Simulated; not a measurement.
# From Hg to Cd

System: Hg (Fm-3m, 1 atom in the cell).
Method of run A: DFT PBE+D3(BJ), scalar-relativistic, plane waves, PAW, no spin polarisation.
System of run B: Cd (Fm-3m, 1 atom in the cell).

On run A: The structure derives from a Materials Project entry. On run B: The structure was made by swapping elements on the sites of another compound; it need not be a known phase. It belongs to a series of runs on one base structure; here: Hg -> Cd on all its sites. Text and figures count atoms from 1; the logs count them from 0 in places.

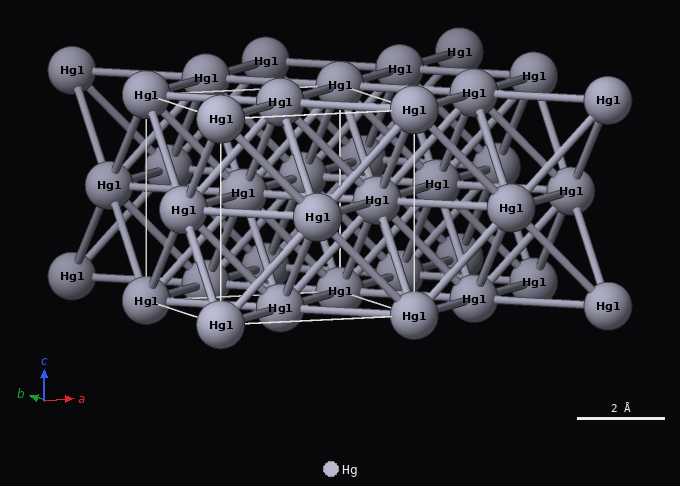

**Figure 1.** The input geometry (ball-and-stick view of the cell 4 times as large as that of the calculation, set on its symmetry axes, repeated 2 × 2 × 1, seen slightly off an axis; atoms are numbered from 1 in the order of the input).

### The input, run A
```yaml
crystal:
  lattice:
    - [0.0, 2.3919113801, 2.3919113801]
    - [2.3919113801, 0.0, 2.3919113801]
    - [2.3919113801, 2.3919113801, 0.0]
  atoms:
    - { symbol: Hg, position: [0.0, 0.0, 0.0] }
basis:
  ecutwfc: 420
kpoints:
  mp_grid: { grid: [6, 6, 6] }
hamiltonian:
  xc: pbe
  dispersion: d3bj
scf:
  occupations: { method: gaussian, width: 0.1 }
output:
  forces: true
  stress: true
  eigenvalues: true
```

Launched with:
```bash
dft run input.yaml --threads 1 --pin off --max-ram 2560MiB --backend cpu --events-out ev --progress --plain --runs-dir out
```

Hardware: 1 thread of Intel Xeon (Granite Rapids), 128 GiB of memory available, shared host.

### Output, shortened to warnings, some set-up lines, iterations and results (run A)
```
Basis set: ecut = 420 eV, 531 PW (Γ), exchange–correlation on 48×48×48 points (8 copies of the dense FFT grid, shifted against one another)
Symmetry: 48 space group operations
k-points: 16 of 216
Initial density: superposition of atomic densities (neutral atoms: chi_scale 0, normalization atom), corrected by the library's trained network
[...]
SCF iter   1: F=—  HF=-13813.821071 eV  |F-HF|=—  |Δ(HF+E_count)|=         —  Δρ=1.90e-3  dr2=7.53e-4  ethr=1.77e-3  ⟨swp⟩=5.0  Hψ=1146  notcnv=0
SCF iter   2: F=—  HF=-13813.821466 eV  |F-HF|=—  |Δ(HF+E_count)|=   3.95e-4  Δρ=9.62e-4  dr2=1.18e-4  ethr=3.77e-6  ⟨swp⟩=2.2  Hψ=442  notcnv=0
SCF iter   3: F=—  HF=-13813.821515 eV  |F-HF|=—  |Δ(HF+E_count)|=   4.81e-5  Δρ=3.53e-4  dr2=3.30e-5  ethr=5.90e-7  ⟨swp⟩=2.1  Hψ=358  notcnv=0
SCF iter   4: F=—  HF=-13813.821500 eV  |F-HF|=—  |Δ(HF+E_count)|=   1.44e-5  Δρ=3.76e-5  dr2=1.44e-7  ethr=1.65e-7  ⟨swp⟩=2.3  Hψ=312  notcnv=0
SCF iter   5: F=-13813.821500 eV  HF=-13813.821500 eV  |F-HF|=5.35e-9  |Δ(HF+E_count)|=   9.45e-8  Δρ=4.83e-6  dr2=5.98e-9  ethr=7.20e-10  ⟨swp⟩=2.2  Hψ=335  notcnv=0
SCF iter   6: F=-13813.821500 eV  HF=-13813.821500 eV  |F-HF|=5.46e-12  |Δ(HF+E_count)|=   1.64e-9  Δρ=4.21e-7  dr2=2.65e-11  ethr=2.99e-11  ⟨swp⟩=1.6  Hψ=675  notcnv=0
SCF 1 converged in 6 iterations: F = -13813.821500 eV  dr2 = 2.65e-11
SCF converged after 6 iterations
Free energy (F): -13813.821500 eV
Harris-Foulkes:  -13813.821500 eV  (|F-HF|=5.46e-12)
Internal energy: -13813.818455 eV  (E = F + TS)
E sigma→0 (E₀):  -13813.819978 eV
Entropy (-TS):   -0.003045 eV (-3.045 meV/atom)
Fermi energy:    12.021153 eV
--- Per-component energies (eV) ---
  E_band       = -433.676203
  E_kinetic    = 604.889939
  E_local      = -2724.745916  (includes V_loc(G=0)·N_el)
  E_nonlocal   = 72.627095
  E_hartree    = 1159.991678
  E_xc         = -220.538116
  E_vxc        = -262.336164  (∫ρ·V_xc dr)
  E_paw        = -9945.509224  (= ΣΔE_a)
  E_vpaw       = -444.095656  (= ΣTr[D̂ρ^β])
  E_aug_tail   = 0.000921  (compensation charges beyond the density's cutoff)
  E_ewald      = -2760.151943
  E_disp       = -0.382889  (pairwise vdW)
  E_smearing   = -0.003045  (= −TS)
  E_closure    = 0.000000  (closes the sum)
  Σ components = -13813.821500   (vs F -13813.821500, Δ=0.00e0)
--- Forces (eV/Å), atoms counted from 1 ---
  atom   1  Hg    -0.00000000    -0.00000000    -0.00000000
  max |Σ_I F_I| component: 1.56e-31 eV/Å
--- Stress (GPa, compression-positive) ---
       -0.885943      -0.000000       0.000000
       -0.000000      -0.885943       0.000000
        0.000000       0.000000      -0.885943
  P = ⅓ Tr σ = -0.8859 GPa (-8.859 kbar)
```

The input of run B differs as follows (lines with − go, lines with + come):
```diff
-    - [0.0, 2.3919113801, 2.3919113801]
-    - [2.3919113801, 0.0, 2.3919113801]
-    - [2.3919113801, 2.3919113801, 0.0]
+    - [0.0, 2.4574913326, 2.4574913326]
+    - [2.4574913326, 0.0, 2.4574913326]
+    - [2.4574913326, 2.4574913326, 0.0]
-    - { symbol: Hg, position: [0.0, 0.0, 0.0] }
+    - { symbol: Cd, position: [0.0, 0.0, 0.0] }
```

Predict how the results change.

The total energies belong to different systems, so their difference says nothing on which is more stable or more accurate. The pressure goes from −0.89 to −5.62 GPa. The volume per atom goes from 27.37 to 29.68 Å³. The number of SCF iterations is the same. The plane waves at Γ go from 531 to 561.

### Output, shortened to warnings, some set-up lines, iterations and results (run B)
```
Basis set: ecut = 420 eV, 561 PW (Γ), exchange–correlation on 48×48×48 points (8 copies of the dense FFT grid, shifted against one another)
Symmetry: 48 space group operations
k-points: 16 of 216
Initial density: superposition of atomic densities (neutral atoms: chi_scale 0, normalization atom), corrected by the library's trained network
[...]
SCF iter   1: F=—  HF=-8254.591746 eV  |F-HF|=—  |Δ(HF+E_count)|=         —  Δρ=8.73e-4  dr2=3.22e-4  ethr=1.77e-3  ⟨swp⟩=5.4  Hψ=1140  notcnv=0
SCF iter   2: F=—  HF=-8254.591962 eV  |F-HF|=—  |Δ(HF+E_count)|=   2.16e-4  Δρ=5.25e-4  dr2=6.74e-5  ethr=1.61e-6  ⟨swp⟩=2.1  Hψ=442  notcnv=0
SCF iter   3: F=—  HF=-8254.592004 eV  |F-HF|=—  |Δ(HF+E_count)|=   4.20e-5  Δρ=2.20e-4  dr2=1.47e-5  ethr=3.37e-7  ⟨swp⟩=2.4  Hψ=349  notcnv=0
SCF iter   4: F=-8254.592003 eV  HF=-8254.592003 eV  |F-HF|=7.02e-9  |Δ(HF+E_count)|=   9.09e-7  Δρ=2.10e-5  dr2=8.86e-8  ethr=7.37e-8  ⟨swp⟩=2.0  Hψ=320  notcnv=0
SCF iter   5: F=-8254.592003 eV  HF=-8254.592003 eV  |F-HF|=3.42e-9  |Δ(HF+E_count)|=   1.23e-8  Δρ=3.92e-6  dr2=4.74e-9  ethr=4.43e-10  ⟨swp⟩=2.3  Hψ=344  notcnv=0
SCF iter   6: F=-8254.592003 eV  HF=-8254.592003 eV  |F-HF|=9.09e-12  |Δ(HF+E_count)|=  8.53e-10  Δρ=3.30e-7  dr2=2.67e-11  ethr=2.37e-11  ⟨swp⟩=1.4  Hψ=739  notcnv=0
SCF 1 converged in 6 iterations: F = -8254.592003 eV  dr2 = 2.67e-11
SCF converged after 6 iterations
Free energy (F): -8254.592003 eV
Harris-Foulkes:  -8254.592003 eV  (|F-HF|=9.09e-12)
Internal energy: -8254.586094 eV  (E = F + TS)
E sigma→0 (E₀):  -8254.589048 eV
Entropy (-TS):   -0.005909 eV (-5.909 meV/atom)
Fermi energy:    9.791456 eV
--- Per-component energies (eV) ---
  E_band       = -485.431583
  E_kinetic    = 503.955982
  E_local      = -3429.166378  (includes V_loc(G=0)·N_el)
  E_nonlocal   = 32.300045
  E_hartree    = 1583.952195
  E_xc         = -175.911664
  E_vxc        = -220.444601  (∫ρ·V_xc dr)
  E_paw        = -4082.897559  (= ΣΔE_a)
  E_vpaw       = -539.980846  (= ΣTr[D̂ρ^β])
  E_aug_tail   = 0.000013  (compensation charges beyond the density's cutoff)
  E_ewald      = -2686.495271
  E_disp       = -0.323456  (pairwise vdW)
  E_smearing   = -0.005909  (= −TS)
  E_closure    = 0.000000  (closes the sum)
  Σ components = -8254.592003   (vs F -8254.592003, Δ=0.00e0)
--- Forces (eV/Å), atoms counted from 1 ---
  atom   1  Cd    -0.00000000     0.00000000     0.00000000
  max |Σ_I F_I| component: 3.08e-32 eV/Å
--- Stress (GPa, compression-positive) ---
       -5.621087      -0.000000      -0.000000
       -0.000000      -5.621087       0.000000
        0.000000       0.000000      -5.621087
  P = ⅓ Tr σ = -5.6211 GPa (-56.211 kbar)
```

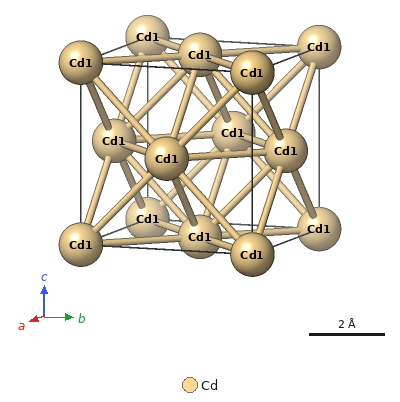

**Figure 2.** The input structure of run B (ball-and-stick view of the cell 4 times as large as that of the calculation, set on its symmetry axes, seen slightly off an axis; atoms are numbered from 1 in the order of the input).

### The two runs side by side

```tsv
quantity	run A	run B
outcome	converged	converged
free energy per atom (eV)	−13813.8215	−8254.5920
energy per atom, smearing taken to zero (eV)	−13813.8200	−8254.5890
gap on the mesh (eV)	0.00	0.00
pressure (GPa)	−0.89	−5.62
volume per atom (Å³)	27.37	29.68
largest force (eV/Å)	0.000	0.000
SCF iterations	6	6
irreducible k-points	16	16
plane waves at Γ	531	561
```

For run A: Spin–orbit coupling is left out, which matters for Hg. For run B: The cell is under a tension of 5.6 GPa at this level, so it is not at its volume of zero pressure.
